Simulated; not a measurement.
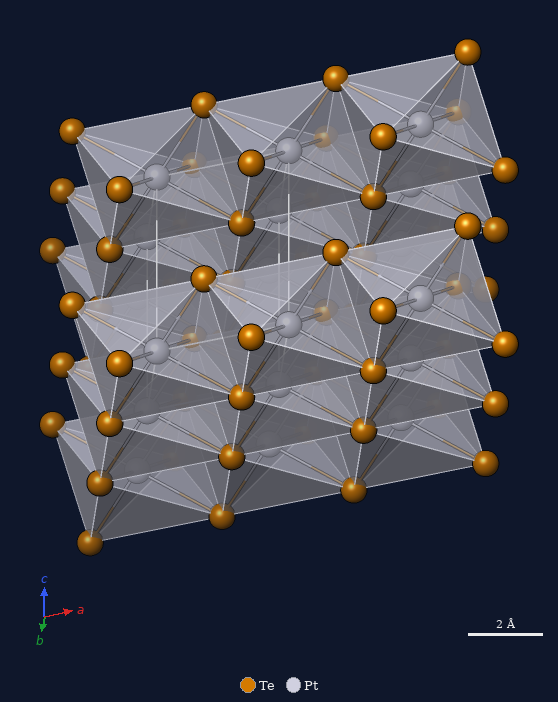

The structure (polyhedral view of the cell of the calculation, repeated 2 × 2 × 1, seen at an oblique angle; polyhedra are completed across the faces of the cell). An atom can appear more than once, as a periodic image.

## Single-point calculation of PtTe₂

- system: PtTe₂ (P-3m1, 3 atoms in the cell)
- method: DFT PBEsol+D3(BJ), scalar-relativistic, plane waves, PAW, PAW set soft_1, no spin polarisation

The structure derives from an entry of the Crystallography Open Database. Figures and captions count atoms from 1; the log counts them from 0 in places.

Input file
```yaml
crystal:
  lattice:
    - [4.0179999686, 0.0, 0.0]
    - [-2.0089999843, 3.4796900453, 0.0]
    - [0.0, 0.0, 5.212]
  atoms:
    - { symbol: Te, position: [0.3333333333, 0.6666666667, 0.25] }
    - { symbol: Te, position: [0.6666666667, 0.3333333333, 0.75] }
    - { symbol: Pt, position: [0.0, 0.0, 0.0] }
basis:
  ecutwfc: 420
kpoints:
  mp_grid: { grid: [6, 6, 4] }
hamiltonian:
  xc: pbesol
  pseudopotentials: { kind: paw, paw: { folder: soft_1 } }
  dispersion: d3bj
scf:
  occupations: { method: gaussian, width: 0.1 }
output:
  forces: true
  stress: true
  eigenvalues: true
```

Hardware: 4 threads of Arm Neoverse N1, 98 GiB of memory available, shared host.

Command:
```bash
dft run input.yaml --threads 4 --pin off --max-ram 8192MiB --backend cpu --events-out ev --progress --plain --runs-dir out
```

Output
```
Warning: [file] the record states the generating functional pbe (its physics header spells it `PBE`), which answers neither for hamiltonian.xc's functional nor for the pbesol family's — results may be inconsistent (PPs are generated against a specific XC)
Warning: [file] the record states the generating functional pbe (its physics header spells it `PBE`), which answers neither for hamiltonian.xc's functional nor for the pbesol family's — results may be inconsistent (PPs are generated against a specific XC)
Engine: dft, aarch64-unknown-linux-gnu
Pseudopotentials: kind: paw
Pseudopotential: Te, paw, valence charge 16, recommended cutoff 420 eV (normal), [file]
Pseudopotential: Pt, paw, valence charge 18, recommended cutoff 420 eV (normal), [file]
Functional definition: PBEsol
  exchange = pbesol_x
  correlation = pbesol_c
Crystal: 3 atoms, lattice volume = 72.871 Å³
Basis set: ecut = 420 eV, 1409 PW (Γ), exchange–correlation on 54×54×72 points (8 copies of the dense FFT grid, shifted against one another)
Bands: 30, of which v1, the nominal top of the filled ones, is band 25 counted from 1 (24 counted from 0)
Symmetry: 12 space group operations
Space group: P-3m1 (ITA 164), of the structure as read, at distance tolerance 4.2e-5 Å
k-points: 24 of 144
Non-local potential: Te, projectors of the file, l = 0: 2, l = 1: 2, l = 2: 2, l = 3: 1
Non-local potential: Pt, projectors of the file, l = 0: 3, l = 1: 2, l = 2: 2, l = 3: 1
PAW form: soft (Blöchl's): semilocal exchange-correlation on the pseudo side does not see the compensation charge
PAW frozen core: Te, regenerated for the run's functional, and the local potential with it (the file was generated under x = pbe(κ = 0.804, μ = 0.2195149727645171), c = pbe(β = 0.06672455060314922))
PAW frozen core: Pt, regenerated for the run's functional, and the local potential with it (the file was generated under x = pbe(κ = 0.804, μ = 0.2195149727645171), c = pbe(β = 0.06672455060314922))
PAW one-centre angular grid: Te, 590 points (default); XC on 64 Gauss nodes
PAW one-centre angular grid: Pt, 590 points (default); XC on 64 Gauss nodes
Initial density: superposition of atomic densities (chi_scale 0.1, normalization cell, long waves kept (reshape's long-wave potential 0.01 eV rms))
Initial wavefunctions: pseudopotential atomic-orbital guess
Functional: x = pbesol(κ = 0.804, μ = 0.12345679012345678), c = pbesol(β = 0.046)
SCF iter   1: F=—  HF=-26192.425020 eV  |F-HF|=—  |Δ(HF+E_count)|=         —  Δρ=7.86e-2  dr2=5.92e0  ethr=3.10e-3  ⟨swp⟩=7.8  Hψ=3369  notcnv=0
preconditioner: auto → Resta (q_TF=auto, 2.562 Å⁻¹)  ε∞=6.2  [insulator: Δε(μ)=0.542 eV  Ē_g=8.929 eV  σ=0.100 eV  W_gap=0.51  n_scr=22 (ndim 8)  ℏωp=20.4 eV  f_vac=0.006  D(μ)=1.25/eV (n_scr^D=2)  ε∞_Penn≈6.2]
SCF iter   2: F=—  HF=-26191.563734 eV  |F-HF|=—  |Δ(HF+E_count)|=   8.61e-1  Δρ=3.49e-2  dr2=1.18e0  ethr=3.10e-3  ⟨swp⟩=2.2  Hψ=1173  notcnv=0  defer=17
SCF iter   3: F=—  HF=-26191.368834 eV  |F-HF|=—  |Δ(HF+E_count)|=   1.95e-1  Δρ=5.24e-3  dr2=1.66e-2  ethr=2.37e-3  ⟨swp⟩=2.0  Hψ=976  notcnv=0  defer=17
SCF iter   4: F=—  HF=-26191.367409 eV  |F-HF|=—  |Δ(HF+E_count)|=   1.43e-3  Δρ=5.56e-4  dr2=1.36e-4  ethr=3.32e-5  ⟨swp⟩=2.9  Hψ=1556  notcnv=0  defer=17
SCF iter   5: F=—  HF=-26191.367430 eV  |F-HF|=—  |Δ(HF+E_count)|=   2.07e-5  Δρ=1.48e-4  dr2=2.10e-5  ethr=2.72e-7  ⟨swp⟩=2.0  Hψ=1264  notcnv=0  defer=17
SCF iter   6: F=—  HF=-26191.367429 eV  |F-HF|=—  |Δ(HF+E_count)|=   9.53e-7  Δρ=3.85e-5  dr2=1.11e-6  ethr=4.19e-8  ⟨swp⟩=2.0  Hψ=968  notcnv=0  defer=17
SCF iter   7: F=-26191.367429 eV  HF=-26191.367429 eV  |F-HF|=3.85e-8  |Δ(HF+E_count)|=   3.42e-7  Δρ=9.92e-6  dr2=7.91e-8  ethr=2.00e-10  ⟨swp⟩=10.6  Hψ=4027  notcnv=0
SCF 1 converged in 7 iterations: F = -26191.367429 eV  dr2 = 7.91e-8
  greatest PAW one-centre occupation: 1.000 electrons in one spin orbital (limit 2), on the Pt atom at site 2 (counted from 0), in its partial waves of l = 0
SCF converged after 7 iterations
Free energy (F): -26191.367429 eV
Harris-Foulkes:  -26191.367429 eV  (|F-HF|=3.85e-8)
Internal energy: -26191.363399 eV  (E = F + TS)
E sigma→0 (E₀):  -26191.365414 eV
Entropy (-TS):   -0.004030 eV (-1.343 meV/atom)
Fermi energy:    13.856878 eV
--- Per-component energies (eV) ---
  E_band       = -701.210951
  E_kinetic    = 945.778556
  E_local      = -5261.348837  (includes V_loc(G=0)·N_el)
  E_nonlocal   = 342.557550
  E_hartree    = 2430.600758
  E_xc         = -476.559181
  E_vxc        = -478.012974  (∫ρ·V_xc dr)
  E_paw        = -18532.419367  (= ΣΔE_a)
  E_vpaw       = -1111.371728  (= ΣTr[D̂ρ^β])
  E_aug_tail   = 0.001267  (compensation charges beyond the density's cutoff)
  E_ewald      = -5639.417950
  E_disp       = -1.592849  (pairwise vdW)
  E_core_change = 1.036654  (= ΣΔE_core)
  E_smearing   = -0.004030  (= −TS)
  E_closure    = -0.000000  (closes the sum)
  Σ components = -26191.367429   (vs F -26191.367429, Δ=0.00e0)
--- Forces (eV/Å), atoms counted from 1 ---
  atom   1  Te     0.00000000    -0.00000000     0.72086205
  atom   2  Te    -0.00000000     0.00000000    -0.72086205
  atom   3  Pt    -0.00000000     0.00000000     0.00000000
  max |Σ_I F_I| component: 2.31e-18 eV/Å
--- Stress (GPa, compression-positive) ---
       -0.105670      -0.000000      -0.000000
       -0.000000      -0.105670       0.000000
       -0.000000       0.000000      -0.786172
  P = ⅓ Tr σ = -0.3325 GPa (-3.325 kbar)
--- Band table (eV; the first three rows and the last of 24) ---
  k-point 0: bands = ["-85.6114", "-39.7793", "-39.7793", "-39.6521", "-23.7144", "-23.7144", "-23.6993", "-23.6985", "-23.6985", "-23.6982", "-23.6982", "-23.6955", "-23.6873", "-23.6873", "-0.4618", "3.0645", "6.9402", "7.7524", "7.7524", "9.8288", "9.8288", "11.0930", "13.2483", "13.2483", "14.9872", "14.9872", "15.1716", "16.4856", "18.0867", "19.6622"]
  k-point 1: bands = ["-85.6114", "-39.7793", "-39.7793", "-39.6521", "-23.7120", "-23.7120", "-23.7006", "-23.7006", "-23.6988", "-23.6984", "-23.6984", "-23.6960", "-23.6874", "-23.6874", "-0.2012", "2.2694", "7.7898", "7.7898", "7.9692", "9.8113", "9.8113", "11.1838", "12.9256", "12.9256", "13.8909", "15.5203", "15.5203", "16.9327", "18.9344", "19.2921"]
  k-point 2: bands = ["-85.6114", "-39.7793", "-39.7793", "-39.6521", "-23.7079", "-23.7079", "-23.7040", "-23.7040", "-23.6991", "-23.6991", "-23.6977", "-23.6970", "-23.6873", "-23.6873", "0.2400", "1.4392", "7.8284", "7.8284", "9.0450", "9.7959", "9.7959", "11.5048", "12.4342", "12.6723", "12.6723", "16.0893", "16.0893", "17.8171", "18.8007", "18.8007"]
  k-point 23: bands = ["-85.6113", "-39.7817", "-39.7817", "-39.6517", "-23.7074", "-23.7074", "-23.7045", "-23.7043", "-23.6968", "-23.6968", "-23.6968", "-23.6904", "-23.6887", "-23.6887", "1.9409", "1.9409", "7.5314", "7.5314", "7.5413", "9.5854", "9.5854", "9.7215", "10.1175", "11.0198", "11.0198", "16.2497", "16.2497", "19.6209", "20.5342", "20.5342"]
```

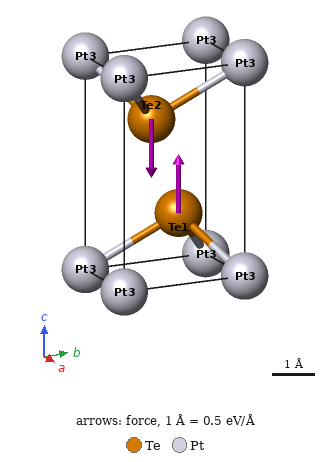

Forces on the atoms as pink arrows (ball-and-stick view of the cell of the calculation, seen slightly off an axis; atoms are numbered from 1 in the order of the input). The largest act on Te1, Te2 (0.72 eV/Å). The geometry is not a stationary point of this energy.

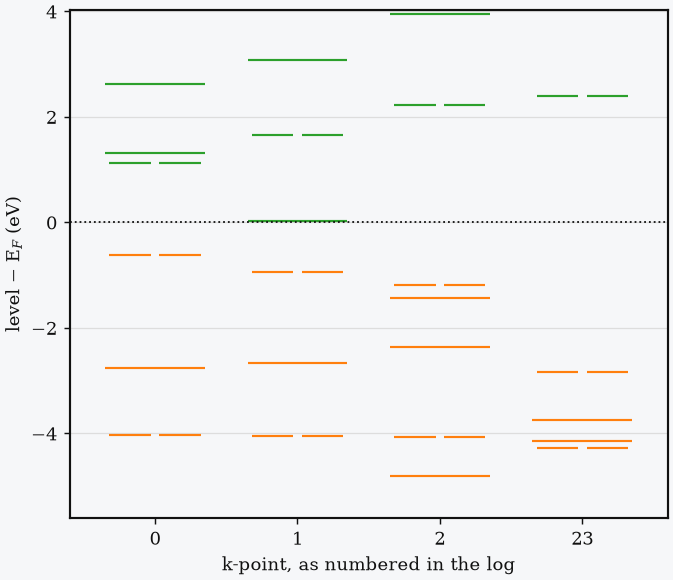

Kohn–Sham levels near the Fermi level (dotted) at the few k-points that the log prints; levels within 0.02 eV of each other stand side by side. The system is metallic on the full mesh.

Summary

```json
{"quantity": "outcome", "value": "converged"}
{"quantity": "space group (tolerance 0.01 Å)", "value": "P-3m1 (164)"}
{"quantity": "electrons treated", "value": "50"}
{"quantity": "free energy", "value": "−26191.3674 eV"}
{"quantity": "Fermi energy", "value": "13.857 eV"}
{"quantity": "gap on the k-point mesh", "value": "none (metallic)"}
{"quantity": "pressure", "value": "−0.33 GPa"}
{"quantity": "largest force (length of the vector)", "value": "0.721 eV/Å"}
{"quantity": "wall time", "value": "1.8 s (CPU time 5.3 s)"}
{"quantity": "peak memory", "value": "0.37 GiB"}
```

Remarks

The program warns: the PAW datasets were made with another functional. Spin–orbit coupling is left out, which matters for Pt.
